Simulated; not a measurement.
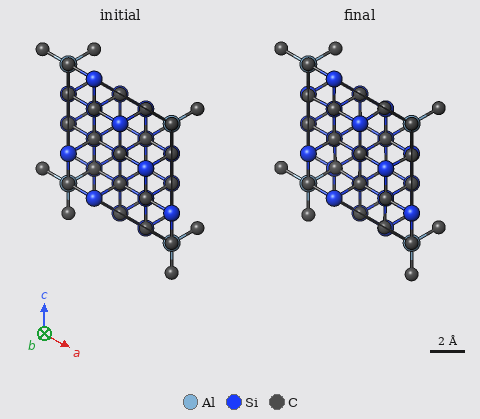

The structure of a defect cell of composition AlSi$_{15}$C$_{16}$ before (left) and after (right) a relaxation, at one scale.

The picture is a ball-and-stick view of the cell of the calculation, seen along the b axis.

Theory: DFT PBE, scalar-relativistic, plane waves, PAW.

Input file:
```yaml
crystal:
  lattice:
    - [-4.3797259409, -4.3797259409, 4.3797259409]
    - [4.3797259409, 4.3797259409, 4.3797259409]
    - [-4.3797259409, 4.3797259409, -4.3797259409]
  atoms:
    - { symbol: Al, position: [0.0, 0.25, 0.0], spin: 0.2 }
    - { symbol: Si, position: [0.25, 0.25, 0.75] }
    - { symbol: Si, position: [0.0, 0.5, 0.75] }
    - { symbol: Si, position: [0.5, 0.25, 0.5] }
    - { symbol: Si, position: [0.25, 0.5, 0.5] }
    - { symbol: Si, position: [0.0, 0.75, 0.5] }
    - { symbol: Si, position: [0.75, 0.25, 0.25] }
    - { symbol: Si, position: [0.5, 0.5, 0.25] }
    - { symbol: Si, position: [0.25, 0.75, 0.25] }
    - { symbol: Si, position: [0.0, 0.0, 0.25] }
    - { symbol: Si, position: [0.75, 0.5, 0.0] }
    - { symbol: Si, position: [0.5, 0.75, 0.0] }
    - { symbol: Si, position: [0.25, 0.0, 0.0] }
    - { symbol: Si, position: [0.75, 0.75, 0.75] }
    - { symbol: Si, position: [0.5, 0.0, 0.75] }
    - { symbol: Si, position: [0.75, 0.0, 0.5] }
    - { symbol: C, position: [0.25, 0.5, 0.25], spin: 0.2 }
    - { symbol: C, position: [0.5, 0.5, 0.0] }
    - { symbol: C, position: [0.25, 0.75, 0.0] }
    - { symbol: C, position: [0.75, 0.5, 0.75] }
    - { symbol: C, position: [0.5, 0.75, 0.75] }
    - { symbol: C, position: [0.25, 0.0, 0.75] }
    - { symbol: C, position: [0.0, 0.5, 0.5] }
    - { symbol: C, position: [0.75, 0.75, 0.5] }
    - { symbol: C, position: [0.5, 0.0, 0.5] }
    - { symbol: C, position: [0.25, 0.25, 0.5] }
    - { symbol: C, position: [0.0, 0.75, 0.25] }
    - { symbol: C, position: [0.75, 0.0, 0.25] }
    - { symbol: C, position: [0.5, 0.25, 0.25] }
    - { symbol: C, position: [0.0, 0.0, 0.0], spin: 0.2 }
    - { symbol: C, position: [0.75, 0.25, 0.0], spin: 0.2 }
    - { symbol: C, position: [0.0, 0.25, 0.75], spin: 0.2 }
  host:
    lattice:
      - [0.0, 2.1898629705, 2.1898629705]
      - [2.1898629705, 0.0, 2.1898629705]
      - [2.1898629705, 2.1898629705, 0.0]
    atoms:
      - { symbol: Si, position: [0.25, 0.25, 0.25] }
      - { symbol: C, position: [0.0, 0.0, 0.0] }
basis:
  ecutwfc: 420
  xc_grid: 2
kpoints:
  mp_grid: { grid: [2, 2, 2], shift: [0.5, 0.5, 0.5] }
hamiltonian:
  xc: pbe
scf:
  occupations: { method: gaussian, width: 0.02 }
  lower_state_search: "off"
output:
  forces: true
  stress: false
  eigenvalues: true
  populations: true
  charged_corrections:
    defect_position: [0.0, 0.25, 0.0]
    epsilon: [[10.3875, 0.0, 0.0], [0.0, 10.3875, 0.0], [0.0, 0.0, 10.3875]]
  write_density: true
  write_potential: true
  elf: true
  volumetric_format: npy
magnetization:
  spin_polarized: true
relax:
  adjacent_minimum: "off"
  f_tol: 0.03
  max_steps: 40
```

Command:
```bash
dft run input.yaml --threads 8 --pin off --max-ram 16384MiB --backend cpu --events-out ev --progress --plain --runs-dir out
```

> What changed between the two?

The largest moves, 0.098 Å, are those of C17, C30, C31 and C32. C31 goes along −a. By element the largest moves are C 0.098 Å, Si 0.009 Å. Al stays in place. The cell doesn't change. Near-neighbour distances that change, for instance: Al1–C17 1.896 → 1.995 Å, Si10–C30 1.896 → 1.868 Å, Si12–C18 1.896 → 1.887 Å. Bond angles that change, for instance: Al1–C31–Si7 109.5° → 106.9°, Si7–C31–Si11 109.5° → 111.9°, C20–Si14–C30 109.5° → 107.1°. The energy falls by 0.431 eV per cell of the calculation in 3 accepted moves (4 points after the start). The largest force component goes from 1.3 to 0.009 eV/Å. 1 step only repeated the SCF at the same geometry.

Limits of the set-up: the k-point mesh is coarse for a cell with partly filled bands; the periodic images lie only 7.6 Å apart, so the values are limited by the cell's size.

Time and hardware: the PBE relaxation behind this (32 atoms in its input) took 19 s on 8 threads of Arm Neoverse V1, with a peak memory of 0.95 GiB. The machine was shared, and the program was a development build.
